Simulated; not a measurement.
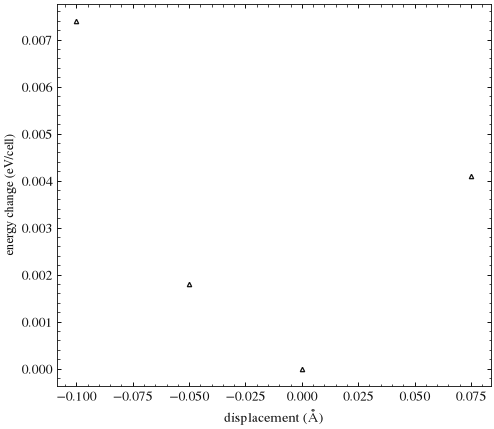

Plotted: energy change against displacement.

Method: all atoms of one element of a crystal moved along a line, all else fixed, by plane-wave density functional theory with PAW datasets, free energies less that of the undisturbed cell, pressure positive in compression; scalar-relativistic. Level: LDA, no spin polarisation.

Q: For which of these solids was it computed?
A. SiC, F-43m (No. 216), 10.3 Å³/atom, moved element Si, direction [0.0, -0.70711, -0.70711]
B. PbI₂, P-3m1 (No. 164), 41.8 Å³/atom, moved element I, direction [1.0, 0.0, 0.0]
C. Na₂Se, Fm-3m (No. 225), 26.3 Å³/atom, moved element Na, direction [0.57735, 0.57735, 0.57735]

A: B, PbI₂: energy change from 0.0000 eV/cell to 0.0074 eV/cell. The others give: Na₂Se, energy change from 0.0000 eV/cell to 0.0114 eV/cell; SiC, energy change from 0.00 eV/cell to 2.61 eV/cell.

For Na₂Se, limits of the calculation: reference crystal is not relaxed.

For PbI₂, limits of the calculation: odd k mesh can miss points on the zone edge; reference crystal is not relaxed.

For SiC, limits of the calculation: gap closes along the scan on a mesh chosen for the insulator; reference crystal is not relaxed.

Run times: 17 of the runs behind this (LDA single point; inputs of 2 to 3 atoms) took 1.2 to 14 s of wall time each (median 6.2 s), on one thread (processor not recorded). Launch command: `dft run input.yaml --threads 1 --pin off --max-ram 1228MiB --backend cpu --events-out ev --progress --plain --runs-dir out`. The program was a development build.
